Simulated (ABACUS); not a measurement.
**Energy of HfN along an even scaling of the cell**

System: HfN (2 atoms in the cell).
Method: Kohn-Sham DFT of a periodic cell, PBEsol, PseudoDojo NC SR 0.4.1 PBEsol standard, no spin polarisation (ABACUS 3.10.1).

The 7 runs differ only in the geometry, by an even scaling of the cell at fixed fractional positions. The structure derives from an entry of the Crystallography Open Database.

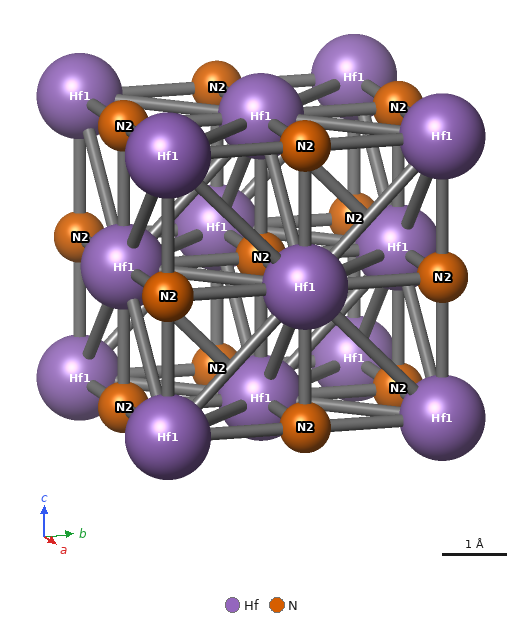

Figure 1. The structure of run 4 (ball-and-stick view of the cell 4 times as large as that of the calculation, set on its symmetry axes, seen slightly off an axis; atoms are numbered from 1 in the order of the input). An atom can appear more than once, as a periodic image.

### Input of run 4
```
INPUT_PARAMETERS
suffix              HfN
calculation         scf
basis_type          pw
pseudo_dir          ./
symmetry            1
dft_functional      pbesol
ecutwfc             84
pseudo_rcut         7
nspin               1
nbands              13
ks_solver           dav
smearing_method     fd
smearing_sigma      0.00367493
scf_thr             1e-08
scf_nmax            100
mixing_type         broyden
mixing_beta         0.7
cal_force           1
cal_stress          1
kpar                4
```

### File STRU of run 4
```
ATOMIC_SPECIES
Hf 178.4900 Hf.upf
N 14.0070 N.upf

LATTICE_CONSTANT
1.8897261246

LATTICE_VECTORS
0.0000000000 2.2560000000 2.2560000000
2.2560000000 0.0000000000 2.2560000000
2.2560000000 2.2560000000 0.0000000000

ATOMIC_POSITIONS
Direct

Hf
0.0
1
0.0000000000 0.0000000000 0.0000000000 1 1 1

N
0.0
1
0.5000000000 0.5000000000 0.5000000000 1 1 1
```

### File KPT of run 4
```
K_POINTS
0
Gamma
10 10 10 0 0 0
```

Command:
```bash
OMP_NUM_THREADS=1 mpirun -np 4 abacus > log
```

Run 2 differs from it as follows:
```diff
-0.0000000000 2.2560000000 2.2560000000
-2.2560000000 0.0000000000 2.2560000000
-2.2560000000 2.2560000000 0.0000000000
+0.0000000000 2.2255097759 2.2255097759
+2.2255097759 0.0000000000 2.2255097759
+2.2255097759 2.2255097759 0.0000000000
```

### Results, with one run withheld

| run | volume per atom (Å³) | free energy per atom, from the lowest run given (meV) | pressure (GPa) |
| --- | --- | --- | --- |
| 1 | 10.793 | 27.69 | 16.67 |
| 2 | 11.023 | ? | ? |
| 3 | 11.252 | 0.12 | 3.02 |
| 4 | 11.482 | 0.00 | −2.78 |
| 5 | 11.712 | 7.77 | −8.00 |
| 6 | 11.941 | 22.63 | −12.68 |
| 7 | 12.171 | 43.85 | −16.89 |

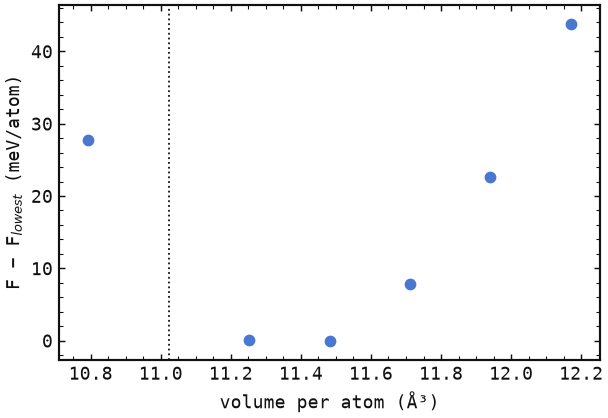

Figure 2. Free energy per atom of the runs given; the dotted line marks run 2.

Estimate the energy of run 2 from the others.

A cubic polynomial in V^(−2/3) (the Birch–Murnaghan form), fitted to the 6 runs given, misses them by at most 0.02 meV per atom. With x = V^(−2/3) − 0.19578 Å⁻², it reads F = 1.349 − 2334.8 x + 5.8251e+05 x² + 4.9729e+05 x³ (meV per atom). At run 2 it gives 8.99 meV per atom, and the run itself gives 9.02. The slope of the fit gives a pressure −dF/dV of 9.49 GPa there, and the run prints 9.48 GPa. The fit has its minimum at 11.369 Å³ per atom, where V d²F/dV² gives 287 GPa: the bulk modulus at this level, since symmetry fixes the shape and the positions.

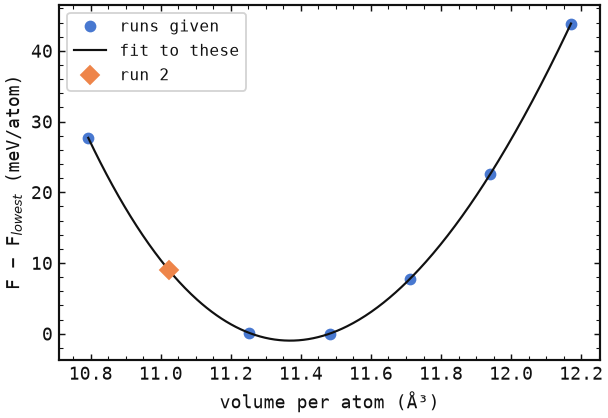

Figure 3. The fit and the withheld run.

### Some lines of the output (run 2)
```
[...]
                             Volume (A^3) = 22.0454
 E_Fermi        1.4345503436         19.5180587411
 E_Fermi        1.4533218391         19.7734580401
 E_Fermi        1.4337288826         19.5068821902
 E_Fermi        1.4319778523         19.4830582004
 E_Fermi        1.4325753293         19.4911872927
 E_Fermi        1.4325544987         19.4909038776
 E_Fermi        1.4326107456         19.4916691565
 E_KS(sigma->0) -133.7137850604      -1819.2693779682
 E_Fermi        1.4326113822         19.4916778176
 final etot is -1819.2724742 eV
 EFERMI = 19.491677818 eV
 TOTAL-PRESSURE: 94.787055 KBAR
 !FINAL_ETOT_IS -1819.2724742061855068 eV
```

Notes: Spin–orbit coupling is left out, which matters for Hf. The cell holds an odd number of electrons but the run has no spin polarisation.

Run times: 7 timed runs behind this (PBEsol equation of state; inputs of 2 atoms) needed 5.9 to 7.7 s of wall time each (median 6.7 s), on 4 MPI ranks of Intel Xeon 6975P-C (Granite Rapids). The hosts were shared with other jobs.
